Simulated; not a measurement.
Si: nudged elastic band (part 1 of 3)

- system: Si (defect cell, 33 atoms in the cell)
- method: DFT PBE, scalar-relativistic, plane waves, PAW, no spin polarisation

The structure derives from a Materials Project entry. It belongs to a series of runs on one base structure; here: climbing-image band for the jump of Si by 3.21 A. Figures and captions count atoms from 1; the log counts them from 0 in places.

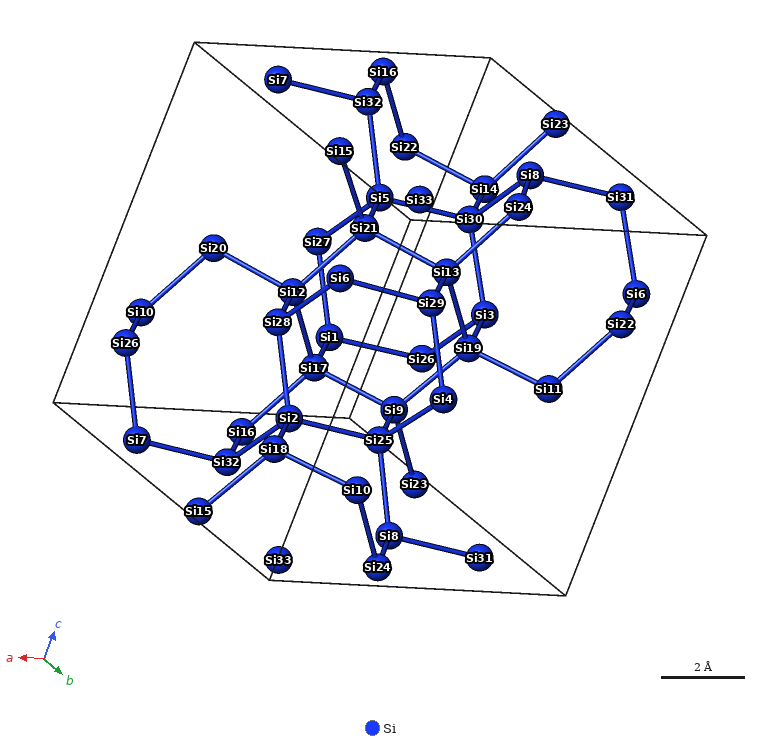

Figure 1. The starting structure (ball-and-stick view of the cell of the calculation, seen at an oblique angle; atoms are numbered from 1 in the order of the input).

## Key numbers

- outcome: converged
- highest image above the start: 0.396 eV
- highest image above the end: 0.396 eV
- electrons treated: 132
- hardware: 4 threads of Intel Xeon (Granite Rapids), 32 GiB of memory available, shared host
- wall time: 69 s (CPU time 3.7 min)
- peak memory: 2.4 GiB

## Notes

The order of the saddle point was not checked.

## Input file
```yaml
crystal:
  lattice:
    - [-5.7769209609, 3.3353068718, 6.3650226989]
    - [5.7769209609, -3.3353068718, 6.3650226989]
    - [3.8512806405, 6.6706137437, -6.3650226989]
  atoms:
    - { symbol: Si, position: [0.2385808778, 0.0718805417, 0.2495100481] }
    - { symbol: Si, position: [0.7406605398, 0.5731938563, 0.2498417226] }
    - { symbol: Si, position: [0.1163712747, 0.4549894467, 0.5069198749] }
    - { symbol: Si, position: [0.6094517049, 0.9480704168, 0.4930811576] }
    - { symbol: Si, position: [0.4908181143, 0.3233510819, 0.7501564306] }
    - { symbol: Si, position: [0.9890736374, 0.8223674135, 0.7504888896] }
    - { symbol: Si, position: [0.8617653282, 0.1978310206, -1.0892e-06] }
    - { symbol: Si, position: [0.3727039083, 0.6945088727, 0.9999992062] }
    - { symbol: Si, position: [0.3244410093, 0.4882406016, 0.2501717669] }
    - { symbol: Si, position: [0.8212334846, 0.9944935274, 0.2552192253] }
    - { symbol: Si, position: [0.1969394138, 0.8659652612, 0.4994274864] }
    - { symbol: Si, position: [0.6975146427, 0.3665384718, 0.5005756777] }
    - { symbol: Si, position: [0.5660124547, 0.7392789047, 0.7447855854] }
    - { symbol: Si, position: [0.0742733836, 0.238069846, 0.7498322748] }
    - { symbol: Si, position: [0.9528400255, 0.6083954438, 1.0000003214] }
    - { symbol: Si, position: [0.4472628019, 0.1161125275, 3.8136e-06] }
    - { symbol: Si, position: [0.4266558857, 0.2592624157, 0.2498261525] }
    - { symbol: Si, position: [0.9275189041, 0.7609818001, 0.2494165603] }
    - { symbol: Si, position: [0.2953621874, 0.6339490572, 0.4934642988] }
    - { symbol: Si, position: [0.8019014641, 0.1404853103, 0.5065388724] }
    - { symbol: Si, position: [0.6781029956, 0.5115679302, 0.7505855154] }
    - { symbol: Si, position: [0.1768342628, 0.0094380728, 0.7501790704] }
    - { symbol: Si, position: [0.0552491265, 0.3776013086, 7.491e-07] }
    - { symbol: Si, position: [0.5522936627, 0.888183341, 1.0000014226] }
    - { symbol: Si, position: [0.5119544577, 0.6755591542, 0.2501852614] }
    - { symbol: Si, position: [0.0110529888, 0.1843025797, 0.2557737455] }
    - { symbol: Si, position: [0.3834870274, 0.0523798588, 0.4994710801] }
    - { symbol: Si, position: [0.884014279, 0.5529047131, 0.5005250462] }
    - { symbol: Si, position: [0.7552796592, 0.9285306448, 0.7442271386] }
    - { symbol: Si, position: [0.2617703009, 0.4253735202, 0.7498146875] }
    - { symbol: Si, position: [0.1420787904, 0.7969667554, 0.999994754] }
    - { symbol: Si, position: [0.6339996903, 0.3028135327, -3.214e-07] }
    - { symbol: Si, position: [-0.1226966086, -0.1251708284, -5.5418e-06] }
basis:
  ecutwfc: 420
  xc_grid: 2
kpoints:
  mp_grid: { grid: [2, 2, 2], shift: [0.5, 0.5, 0.5] }
hamiltonian:
  xc: pbe
scf:
  occupations: { method: gaussian, width: 0.02 }
output:
  forces: true
neb:
  images: 3
  f_tol: 0.05
  max_iterations: 70
  order_check: false
  final_atoms:
    - { symbol: Si, position: [0.2382296991, 0.0746264798, 0.2501853125] }
    - { symbol: Si, position: [0.7447203408, 0.5714693552, 0.2557728614] }
    - { symbol: Si, position: [0.1165129726, 0.4476201412, 0.5005289199] }
    - { symbol: Si, position: [0.615985721, 0.9470952869, 0.4994749538] }
    - { symbol: Si, position: [0.4889470112, 0.3156974203, 0.7442262545] }
    - { symbol: Si, position: [0.9880455423, 0.8244408458, 0.7498147386] }
    - { symbol: Si, position: [0.8660003097, 0.1971864673, 3.214e-07] }
    - { symbol: Si, position: [0.3579212096, 0.7030332446, 1.000005246] }
    - { symbol: Si, position: [0.3231657372, 0.4905619272, 0.2498209296] }
    - { symbol: Si, position: [0.8218970044, 0.9884320698, 0.2494144846] }
    - { symbol: Si, position: [0.2046378126, 0.8660509428, 0.5065357012] }
    - { symbol: Si, position: [0.6980985359, 0.3595146897, 0.4934611276] }
    - { symbol: Si, position: [0.5724810959, 0.7390181999, 0.7505834397] }
    - { symbol: Si, position: [0.0733441143, 0.2407375843, 0.7501738475] }
    - { symbol: Si, position: [0.9477063373, 0.611816659, 0.9999985774] }
    - { symbol: Si, position: [0.4447508735, 0.1223986914, -7.491e-07] }
    - { symbol: Si, position: [0.4257266164, 0.261930154, 0.2501677252] }
    - { symbol: Si, position: [0.9339875453, 0.7607210953, 0.2552144146] }
    - { symbol: Si, position: [0.3030605862, 0.6340347388, 0.5005725136] }
    - { symbol: Si, position: [0.8024853573, 0.1334615282, 0.4994243223] }
    - { symbol: Si, position: [0.6787665154, 0.5055064726, 0.7447807747] }
    - { symbol: Si, position: [0.1755589907, 0.0117593984, 0.7498282331] }
    - { symbol: Si, position: [0.0527371981, 0.3838874725, -3.8136e-06] }
    - { symbol: Si, position: [0.5471599745, 0.8916045562, 0.9999996786] }
    - { symbol: Si, position: [0.5109263626, 0.6776325865, 0.2495111104] }
    - { symbol: Si, position: [0.0091818857, 0.1766489181, 0.2498435694] }
    - { symbol: Si, position: [0.3836287253, 0.0450105533, 0.4930801251] }
    - { symbol: Si, position: [0.8905482951, 0.5519295832, 0.5069188424] }
    - { symbol: Si, position: [0.7593394602, 0.9268061437, 0.7501582774] }
    - { symbol: Si, position: [0.2614191222, 0.4281194583, 0.7504899519] }
    - { symbol: Si, position: [0.1272960917, 0.8054911273, 1.0000007938] }
    - { symbol: Si, position: [0.6382346718, 0.3021689794, 1.0892e-06] }
    - { symbol: Si, position: [-0.3773033914, -0.3748291716, 5.5418e-06] }
```

Command:
```bash
dft run input.yaml --threads 4 --pin off --max-ram 10240MiB --backend cpu --events-out ev --progress --plain --runs-dir out
```

## What the program printed
```
Warning: neb: disabling space-group detection — the band's intermediate images generally break the endpoint symmetry, so no spatial operation reduces the k-mesh or symmetrises the density, except that a semilocal band can use its path's symmetry ahead of convergence; time reversal is kept, so that k and −k are solved as one point where they differ and the mesh holds both, and exact exchange and, on two spinor components, a DFT+U term hold to it where the run has them: on two components no moment then forms, and a state that bears one, which a typed moment (crystal.atoms[].spin; refused beside efield: under a hybrid functional) reaches, can lie lower, under hf by electronvolts; crystal.symmetry.detect: false (a key that needs symmetry detection or time reversal refuses this as the deck is read) with time_reversal: false beside it drops time reversal too
Engine: dft, x86_64-unknown-linux-gnu
Pseudopotentials: kind: paw
Pseudopotential: Si, paw, valence charge 4, recommended cutoff 420 eV (normal), Si.paw
Functional definition: PBE
  parameter kappa = 0.804
  parameter beta = 0.06672455060314922
  exchange = pbe_x(kappa = kappa, mu = beta*pi^2/3)
  correlation = pbe_c(beta = beta)
parallel-image band execution: 3 concurrent image workers
NEB image 0
Crystal: 33 atoms, lattice volume = 654.080 Å³
Basis set: ecut = 420 eV, 12787 PW (Γ), exchange–correlation on 128×128×144 points (8 copies of the dense FFT grid, shifted against one another)
Bands: 99, of which v1, the nominal top of the filled ones, is band 66 counted from 1 (65 counted from 0)
Symmetry: 1 space group operations
k-points: 4 of 8 (time reversal used)
Non-local potential: Si, projectors of the file, l = 0: 2, l = 1: 2, l = 2: 2
PAW form: soft (Blöchl's): semilocal exchange-correlation on the pseudo side does not see the compensation charge
PAW one-centre angular grid: Si, 110 points (default); XC on 64 Gauss nodes
Initial density: superposition of atomic densities (neutral atoms: chi_scale 0, normalization atom), corrected by the library's trained network
Initial wavefunctions: pseudopotential atomic-orbital guess
Functional: x = pbe(κ = 0.804, μ = 0.2195149727645171), c = pbe(β = 0.06672455060314922)
SCF iter   1: F=—  HF=-20977.995093 eV  |F-HF|=—  |Δ(HF+E_count)|=         —  Δρ=2.35e-3  dr2=7.64e-2  ethr=1.77e-3  ⟨swp⟩=6.5  Hψ=1909  notcnv=0  defer=34
preconditioner: auto → Resta (q_TF=auto, 2.090 Å⁻¹)  ε∞=5.6  [insulator: Δε(μ)=0.077 eV  Ē_g=7.756 eV  σ=0.020 eV  W_gap=0.62  n_scr=100 (ndim 8)  ℏωp=16.7 eV  f_vac=0.000  D(μ)=38.39/eV (n_scr^D=394)  ε∞_Penn≈5.6]
SCF iter   2: F=—  HF=-20977.989301 eV  |F-HF|=—  |Δ(HF+E_count)|=   5.79e-3  Δρ=1.17e-3  dr2=1.31e-2  ethr=5.79e-5  ⟨swp⟩=3.8  Hψ=666  notcnv=0  defer=98
SCF iter   3: F=—  HF=-20977.988800 eV  |F-HF|=—  |Δ(HF+E_count)|=   5.01e-4  Δρ=5.17e-4  dr2=2.80e-3  ethr=9.96e-6  ⟨swp⟩=2.5  Hψ=504  notcnv=0  defer=98
SCF iter   4: F=—  HF=-20977.989050 eV  |F-HF|=—  |Δ(HF+E_count)|=   2.51e-4  Δρ=9.51e-5  dr2=1.07e-4  ethr=2.12e-6  ⟨swp⟩=2.0  Hψ=466  notcnv=0  defer=98
SCF iter   5: F=—  HF=-20977.989127 eV  |F-HF|=—  |Δ(HF+E_count)|=   7.62e-5  Δρ=2.76e-5  dr2=8.59e-6  ethr=8.10e-8  ⟨swp⟩=2.0  Hψ=556  notcnv=0  defer=98
SCF iter   6: F=—  HF=-20977.989314 eV  |F-HF|=—  |Δ(HF+E_count)|=   1.87e-4  Δρ=7.34e-6  dr2=8.57e-7  ethr=6.51e-9  ⟨swp⟩=2.0  Hψ=545  notcnv=0  defer=98
SCF iter   7: F=—  HF=-20977.989314 eV  |F-HF|=—  |Δ(HF+E_count)|=   4.25e-7  Δρ=2.45e-6  dr2=1.10e-7  ethr=7.58e-11  ⟨swp⟩=5.0  Hψ=1238  notcnv=0
SCF iter   8: F=-20977.989314 eV  HF=-20977.989314 eV  |F-HF|=1.81e-9  |Δ(HF+E_count)|=   4.94e-8  Δρ=7.29e-7  dr2=1.07e-8  ethr=7.58e-11  ⟨swp⟩=4.0  Hψ=1105  notcnv=0
SCF 1 converged in 8 iterations: F = -20977.989314 eV  dr2 = 1.07e-8
  greatest PAW one-centre occupation: 0.726 electrons in one spin orbital (limit 2), on the Si atom at site 32 (counted from 0), in its partial waves of l = 0
NSCF: frozen V_eff on 4 k-points
NEB image 4
SCF iter   1: F=—  HF=-20977.995099 eV  |F-HF|=—  |Δ(HF+E_count)|=         —  Δρ=2.35e-3  dr2=7.64e-2  ethr=1.77e-3  ⟨swp⟩=6.5  Hψ=1911  notcnv=0  defer=35
SCF iter   2: F=—  HF=-20977.989297 eV  |F-HF|=—  |Δ(HF+E_count)|=   5.80e-3  Δρ=1.18e-3  dr2=1.31e-2  ethr=5.79e-5  ⟨swp⟩=3.8  Hψ=666  notcnv=0  defer=98
SCF iter   3: F=—  HF=-20977.988811 eV  |F-HF|=—  |Δ(HF+E_count)|=   4.86e-4  Δρ=5.17e-4  dr2=2.80e-3  ethr=9.96e-6  ⟨swp⟩=2.5  Hψ=504  notcnv=0  defer=98
SCF iter   4: F=—  HF=-20977.989064 eV  |F-HF|=—  |Δ(HF+E_count)|=   2.53e-4  Δρ=9.50e-5  dr2=1.07e-4  ethr=2.12e-6  ⟨swp⟩=2.0  Hψ=466  notcnv=0  defer=98
SCF iter   5: F=—  HF=-20977.989125 eV  |F-HF|=—  |Δ(HF+E_count)|=   6.08e-5  Δρ=2.75e-5  dr2=8.55e-6  ethr=8.08e-8  ⟨swp⟩=2.0  Hψ=556  notcnv=0  defer=98
SCF iter   6: F=—  HF=-20977.989314 eV  |F-HF|=—  |Δ(HF+E_count)|=   1.89e-4  Δρ=7.33e-6  dr2=8.53e-7  ethr=6.47e-9  ⟨swp⟩=2.0  Hψ=545  notcnv=0  defer=98
SCF iter   7: F=—  HF=-20977.989314 eV  |F-HF|=—  |Δ(HF+E_count)|=   4.25e-7  Δρ=2.44e-6  dr2=1.09e-7  ethr=7.58e-11  ⟨swp⟩=5.0  Hψ=1241  notcnv=0
SCF iter   8: F=-20977.989314 eV  HF=-20977.989314 eV  |F-HF|=1.91e-9  |Δ(HF+E_count)|=   4.95e-8  Δρ=7.29e-7  dr2=1.07e-8  ethr=7.58e-11  ⟨swp⟩=4.0  Hψ=1105  notcnv=0
SCF 2 converged in 8 iterations: F = -20977.989314 eV  dr2 = 1.07e-8
[... from here on the iterations of each SCF are left out, up to the last one ...]
NSCF: frozen V_eff on 4 k-points
NEB end point (image 0): max|allowed force component| = 1.786e-2 eV/Å (the criterion of neb.relax_end_points is 1.000e-2)
NEB end point (image 4): max|allowed force component| = 1.786e-2 eV/Å (the criterion of neb.relax_end_points is 1.000e-2)
NEB image 1
preconditioner: auto → Kerker (q_TF=auto, 2.090 Å⁻¹)  [metal: Δε(μ)=0.013 eV  Ē_g=7.775 eV  σ=0.020 eV  W_gap=0.35  n_scr=100 (ndim 8)  ℏωp=16.7 eV  f_vac=0.000  D(μ)=43.53/eV (n_scr^D=456)]
SCF 3 converged in 8 iterations: F = -20977.490532 eV  dr2 = 8.39e-9
NEB image 2
preconditioner: auto → Resta (q_TF=auto, 2.090 Å⁻¹)  ε∞=5.6  [insulator: Δε(μ)=0.507 eV  Ē_g=7.800 eV  σ=0.020 eV  W_gap=1.00  n_scr=100 (ndim 8)  ℏωp=16.7 eV  f_vac=0.000  D(μ)=0.00/eV (n_scr^D=0)  ε∞_Penn≈5.6]
SCF 4 converged in 7 iterations: F = -20977.031381 eV  dr2 = 7.07e-8
NEB image 3
SCF 5 converged in 8 iterations: F = -20977.490532 eV  dr2 = 8.40e-9
NEB iter   1: max|band force component| = 1.364e0 eV/Å  barrier→ = 0.9579 eV  barrier← = 0.9579 eV  Δτ_max = 0.0672 Å  (39 SCF iters)
NEB image 1
Initial density: handed on by an earlier stage of this run
Initial wavefunctions: those handed on with the density
preconditioner: auto → Resta (q_TF=auto, 2.090 Å⁻¹)  ε∞=5.6  [insulator: Δε(μ)=0.026 eV  Ē_g=7.768 eV  σ=0.020 eV  W_gap=0.63  n_scr=100 (ndim 8)  ℏωp=16.7 eV  f_vac=0.000  D(μ)=29.25/eV (n_scr^D=256)  ε∞_Penn≈5.6]
preconditioner: auto → Kerker (q_TF=auto, 2.090 Å⁻¹)  [metal: Δε(μ)=0.008 eV  Ē_g=7.768 eV  σ=0.020 eV  W_gap=0.22  n_scr=100 (ndim 8)  ℏωp=16.7 eV  f_vac=0.000  D(μ)=54.25/eV (n_scr^D=642)]
SCF 6 converged in 8 iterations: F = -20977.748817 eV  dr2 = 1.10e-8
NEB image 2
preconditioner: auto → Resta (q_TF=auto, 2.090 Å⁻¹)  ε∞=5.6  [insulator: Δε(μ)=0.375 eV  Ē_g=7.785 eV  σ=0.020 eV  W_gap=1.00  n_scr=100 (ndim 8)  ℏωp=16.7 eV  f_vac=0.000  D(μ)=0.00/eV (n_scr^D=0)  ε∞_Penn≈5.6]
SCF 7 converged in 7 iterations: F = -20977.512222 eV  dr2 = 1.34e-8
NEB image 3
SCF 8 converged in 8 iterations: F = -20977.748817 eV  dr2 = 1.10e-8
NEB iter   2: max|band force component| = 6.548e-1 eV/Å  barrier→ = 0.4771 eV  barrier← = 0.4771 eV  Δτ_max = 0.0543 Å  (23 SCF iters)
NEB image 1
preconditioner: auto → Resta (q_TF=auto, 2.090 Å⁻¹)  ε∞=5.6  [insulator: Δε(μ)=0.027 eV  Ē_g=7.761 eV  σ=0.020 eV  W_gap=0.64  n_scr=100 (ndim 8)  ℏωp=16.7 eV  f_vac=0.000  D(μ)=25.21/eV (n_scr^D=202)  ε∞_Penn≈5.6]
preconditioner: auto → Kerker (q_TF=auto, 2.090 Å⁻¹)  [metal: Δε(μ)=0.014 eV  Ē_g=7.761 eV  σ=0.020 eV  W_gap=0.37  n_scr=100 (ndim 8)  ℏωp=16.7 eV  f_vac=0.000  D(μ)=36.41/eV (n_scr^D=346)]
SCF 9 converged in 7 iterations: F = -20977.823750 eV  dr2 = 4.64e-8
```
